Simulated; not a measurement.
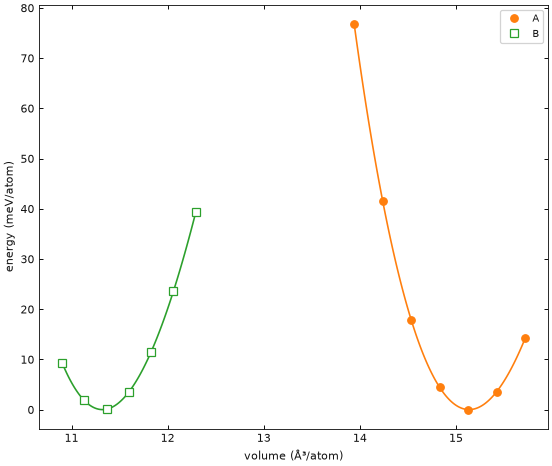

The figure compares two calculations of the energy against volume, each curve from its own zero. The first is for MnPt₃, space group Pm-3m (No. 221).

The cell holds 4 atoms.

How it was computed, with an electronic-structure code: all-electron LAPW DFT, collinear spins; energies at scaled volumes of the given cell, shape and fractions fixed, counted from the fit's minimum, third-order Birch-Murnaghan fit. Level: PBE, collinear spin.

- k mesh: 7×7×7
- occupations: Fermi–Dirac
- smearing width: 0.05 eV
- potentials: all electron LAPW, scalar relativistic
- program settings: basis error eV/atom 0.001

In the second, Pt is replaced by Ni on all its sites, which gives MnNi₃ in the same structure.

Question: Which of A and B is the second calculation, and what did the change do?

Answer: B. The equilibrium volume falls from 15.14 to 11.32 Å³/atom (−25 %) and the bulk modulus falls from 219 to 178 GPa (−19 %).

For MnPt₃, limits of the calculation: spin-orbit coupling left out, heavy elements.

V0 and the bulk modulus come from third-order Birch–Murnaghan fits.

Timing: of two timed runs behind this (PBE equation of state; inputs of 4 atoms), the shorter needed 79 s of wall time and the longer 2.8 min, on 4 threads of Arm Neoverse V2. The hosts were shared, and the program was a development build.
